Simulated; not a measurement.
System: TiB, space group F-43m (No. 216).

The cell holds 2 atoms.

Method: volume and cell lengths of one structure relaxed by several density functionals; plane waves with PAW datasets, Γ-centred k mesh. All runs: no spin polarisation.

```
       setting     value
   occupations  Gaussian
smearing width    0.1 eV
```

The space group named is that of the starting cell.

Predict the volume by functional. The cases: PBE+D3(BJ); PBE; LDA.

LDA gives 14.333 Å³/atom, PBE+D3(BJ) 14.725 Å³/atom and PBE 15.250 Å³/atom.

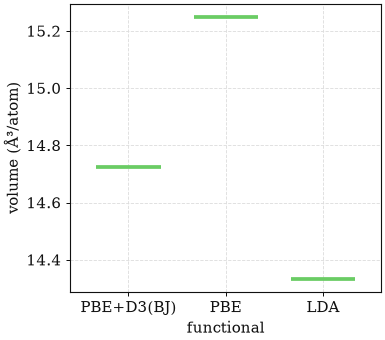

Time and hardware: 3 of the runs behind this (inputs of 2 atoms) took 4.3 to 23 s of wall time each, on 1 to 2 threads of Arm Neoverse V1 (where recorded). Some hosts were shared with other jobs. The program was a development build.
